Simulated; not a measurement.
# CdCl2: structure and electronic properties

The task, for CdCl2: find the equilibrium cell, compute bands, density of states and charges, get the carriers' masses and compare with the cell as listed.

The COD entry's cell or inner coordinates are ideal or old and differ from later refinements, so a difference from it is no clean test against experiment.

Method: DFT PBE+D3(BJ), scalar-relativistic, plane waves, PAW.

### 1 The structure to begin with

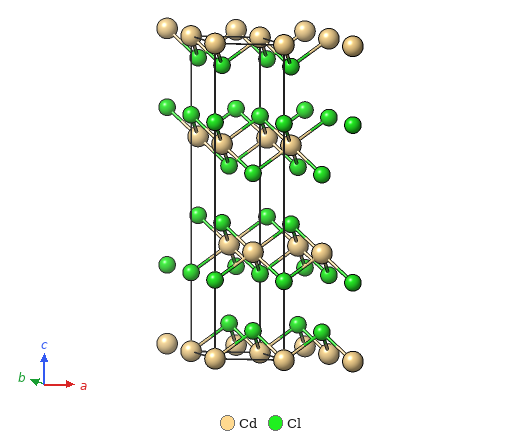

Start, viewed slightly off an axis; cadmium orange, chlorine green. 2×2×1 cells are drawn. Atoms on the faces are drawn again on the opposite ones. The cell drawn here is the conventional one.

Coordinates:

```xyz
3
Lattice="1.9250 1.1114 5.8200 -1.9250 1.1114 5.8200 0.0000 -2.2228 5.8200" Properties=species:S:1:pos:R:3 pbc="T T T"
Cd    0.0000    0.0000    0.0000
Cl    0.0000    0.0000    4.3650
Cl    0.0000    0.0000   13.0950
```

The structure comes from the Crystallography Open Database.

### 2 Quick check of gap, pressure and forces

input.yaml

```yaml
crystal:
  lattice:
    - [1.925, 1.1113992682, 5.82]
    - [-1.925, 1.1113992682, 5.82]
    - [0.0, -2.2227985364, 5.82]
  atoms:
    - { symbol: Cd, position: [0.0, 0.0, 0.0] }
    - { symbol: Cl, position: [0.25, 0.25, 0.25] }
    - { symbol: Cl, position: [0.75, 0.75, 0.75] }
basis:
  ecutwfc: 420
kpoints:
  mp_grid: { grid: [6, 6, 6] }
hamiltonian:
  xc: pbe
  dispersion: d3bj
scf:
  occupations: { method: gaussian, width: 0.1 }
output:
  forces: true
  stress: true
  eigenvalues: true
```

Launch:

```sh
dft run input.yaml --threads 1 --pin off --max-ram 2560MiB --backend cpu --events-out ev --progress --plain --runs-dir out
```

Output:

```text
Warning: RAYON_NUM_THREADS=1 ignored (pool sized by the plan → 1); use --threads N
basis.fft_grid_basis auto: the FFT boxes are laid along the combinations [[1, 0, -1], [0, 1, -1], [0, 0, 1]] of the cell's own vectors, 3.850, 3.850 and 6.230 Å long. The dense box has 27×27×45 points. Along the cell's own vectors, as sized, it would have 45×45×45, 2.78 times as many. Of the 12 symmetry operations that the crystal satisfies within crystal.symmetry.tolerance (time reversal apart; of a slab, those that keep its plane) the dense box along the cell's own vectors carries 12, and the one as laid loses 8 of those. basis.fft_grid_basis: typed keeps the cell's own vectors: state it where this run's energies or levels are differenced outside the engine with another run's, or held beside a run that keeps those vectors.
Engine: dft, x86_64-unknown-linux-gnu
Pseudopotentials: kind: paw
Pseudopotential: Cd, paw, valence charge 20, recommended cutoff 420 eV (normal), Cd.paw
Pseudopotential: Cl, paw, valence charge 7, recommended cutoff 420 eV (normal), Cl.paw
Functional definition: PBE
  parameter kappa = 0.804
  parameter beta = 0.06672455060314922
  exchange = pbe_x(kappa = kappa, mu = beta*pi^2/3)
  correlation = pbe_c(beta = beta)
Crystal: 3 atoms, lattice volume = 74.709 Å³
Basis set: ecut = 420 eV, 1465 PW (Γ), FFT grids on a1−a3, a2−a3, a3, exchange–correlation on 54×54×90 points (8 copies of the dense FFT grid, shifted against one another)
Bands: 21, of which v1, the nominal top of the filled ones, is band 17 counted from 1 (16 counted from 0)
Symmetry: 12 space group operations
Space group: R-3m (ITA 166), of the structure as read, at distance tolerance 4.2e-5 Å
k-points: 32 of 216
Non-local potential: Cd, projectors of the file, l = 0: 3, l = 1: 2, l = 2: 2, l = 3: 1
Non-local potential: Cl, projectors of the file, l = 0: 2, l = 1: 2, l = 2: 2
PAW form: soft (Blöchl's): semilocal exchange-correlation on the pseudo side does not see the compensation charge
PAW one-centre angular grid: Cd, 590 points (default); XC on 64 Gauss nodes
PAW one-centre angular grid: Cl, 110 points (default); XC on 64 Gauss nodes
Initial density: superposition of atomic densities (neutral atoms: chi_scale 0, normalization atom), corrected by the library's trained network
Initial wavefunctions: pseudopotential atomic-orbital guess
Functional: x = pbe(κ = 0.804, μ = 0.2195149727645171), c = pbe(β = 0.06672455060314922)
SCF iter   1: F=—  HF=-10417.435310 eV  |F-HF|=—  |Δ(HF+E_count)|=         —  Δρ=3.71e-4  dr2=3.86e-5  ethr=1.77e-3  ⟨swp⟩=5.4  Hψ=3022  notcnv=0
preconditioner: auto → Resta (q_TF=auto, 2.393 Å⁻¹)  ε∞=4.0  [insulator: Δε(μ)=3.415 eV  Ē_g=12.675 eV  σ=0.100 eV  W_gap=1.00  n_scr=22 (ndim 8)  ℏωp=21.9 eV  f_vac=0.122  D(μ)=0.00/eV (n_scr^D=0)  ε∞_Penn≈4.0]
SCF iter   2: F=—  HF=-10417.436111 eV  |F-HF|=—  |Δ(HF+E_count)|=   8.01e-4  Δρ=2.45e-4  dr2=2.11e-5  ethr=1.13e-7  ⟨swp⟩=3.0  Hψ=1734  notcnv=0
SCF iter   3: F=—  HF=-10417.436130 eV  |F-HF|=—  |Δ(HF+E_count)|=   1.86e-5  Δρ=1.09e-4  dr2=3.19e-6  ethr=6.21e-8  ⟨swp⟩=2.0  Hψ=863  notcnv=0
SCF iter   4: F=—  HF=-10417.436140 eV  |F-HF|=—  |Δ(HF+E_count)|=   1.01e-5  Δρ=1.50e-5  dr2=1.91e-7  ethr=9.40e-9  ⟨swp⟩=2.0  Hψ=1088  notcnv=0
iter 5 did not close the SCF: its close was put off for the readings that it lacked (scf_convergence_deferred on its scf_iter line)
SCF iter   5: F=-10417.436140 eV  HF=-10417.436140 eV  |F-HF|=7.11e-9  |Δ(HF+E_count)|=   4.68e-8  Δρ=5.14e-6  dr2=2.62e-8  ethr=5.63e-10  ⟨swp⟩=2.0  Hψ=867  notcnv=0
SCF iter   6: F=-10417.436140 eV  HF=-10417.436140 eV  |F-HF|=1.50e-9  |Δ(HF+E_count)|=   5.11e-9  Δρ=2.34e-6  dr2=3.70e-9  ethr=7.70e-11  ⟨swp⟩=2.0  Hψ=2151  notcnv=0
SCF 1 converged in 6 iterations: F = -10417.436140 eV  dr2 = 3.70e-9
SCF converged after 6 iterations
Free energy (F): -10417.436140 eV
Harris-Foulkes:  -10417.436140 eV  (|F-HF|=1.50e-9)
Internal energy: -10417.436140 eV  (E = F + TS)
E sigma→0 (E₀):  -10417.436140 eV
Fermi energy:    5.623230 eV
--- Per-component energies (eV) ---
  E_band       = -567.352013
  E_kinetic    = 826.486182
  E_local      = -4978.941604  (includes V_loc(G=0)·N_el)
  E_nonlocal   = 92.516221
  E_hartree    = 2246.863841
  E_xc         = -390.016244
  E_vxc        = -464.374158  (∫ρ·V_xc dr)
  E_paw        = -5403.656637  (= ΣΔE_a)
  E_vpaw       = -536.765217  (= ΣTr[D̂ρ^β])
  E_aug_tail   = 0.000194  (compensation charges beyond the density's cutoff)
  E_ewald      = -2809.969811
  E_disp       = -0.718283  (pairwise vdW)
  E_smearing   = -0.000000  (= −TS)
  E_closure    = 0.000000  (closes the sum)
  Σ components = -10417.436140   (vs F -10417.436140, Δ=0.00e0)
--- Forces (eV/Å), atoms counted from 1 ---
  atom   1  Cd     0.00000000     0.00000000     0.00000000
  atom   2  Cl     0.00000000    -0.00000000     0.08264096
  atom   3  Cl     0.00000000     0.00000000    -0.08264096
  max |Σ_I F_I| component: 2.10e-30 eV/Å
--- Stress (GPa, compression-positive) ---
       -0.103439       0.000000       0.000000
        0.000000      -0.103439       0.000000
        0.000000       0.000000      -0.216616
  P = ⅓ Tr σ = -0.1412 GPa (-1.412 kbar)
--- Band table (eV; the first three rows and the last of 32) ---
  k-point 0: bands = ["-96.2678", "-57.3536", "-57.3526", "-57.3526", "-9.8329", "-9.1120", "-2.6280", "-2.6280", "-2.4746", "-2.2253", "-2.2253", "0.8692", "3.2844", "3.2844", "3.6871", "3.6871", "3.7067", "7.3291", "10.0872", "12.9341", "12.9341"]
  k-point 1: bands = ["-96.2678", "-57.3536", "-57.3529", "-57.3526", "-9.7144", "-9.1225", "-2.5810", "-2.5507", "-2.3980", "-2.2486", "-2.2257", "0.9321", "2.5808", "3.0753", "3.1011", "3.6335", "3.7331", "8.1406", "10.8884", "12.0317", "13.3207"]
  k-point 2: bands = ["-96.2677", "-57.3536", "-57.3535", "-57.3528", "-9.4527", "-9.1510", "-2.5309", "-2.4659", "-2.2808", "-2.1923", "-2.1691", "0.9167", "1.7482", "2.3191", "2.7084", "3.4918", "3.5679", "8.8644", "11.2319", "12.7912", "13.8281"]
  k-point 31: bands = ["-96.2678", "-57.3536", "-57.3526", "-57.3526", "-9.6493", "-9.3339", "-2.6243", "-2.6243", "-2.4176", "-2.2249", "-2.2249", "1.4626", "2.5463", "3.1457", "3.1457", "3.8158", "3.8158", "8.4528", "10.1454", "13.2543", "13.2543"]
```

Wall time 4.9 s (1 thread of Intel Xeon Platinum 8488C (Sapphire Rapids), shared host); peak memory 0.48 GiB.

The probe gives pressure -0.1 GPa, largest force 0.08 eV/Å, gap on this mesh 3.42 eV. The gap decides the next run's mesh: 9×9×9 points and a smearing of 0.02 eV.

(Continued in part 2 of 3.)
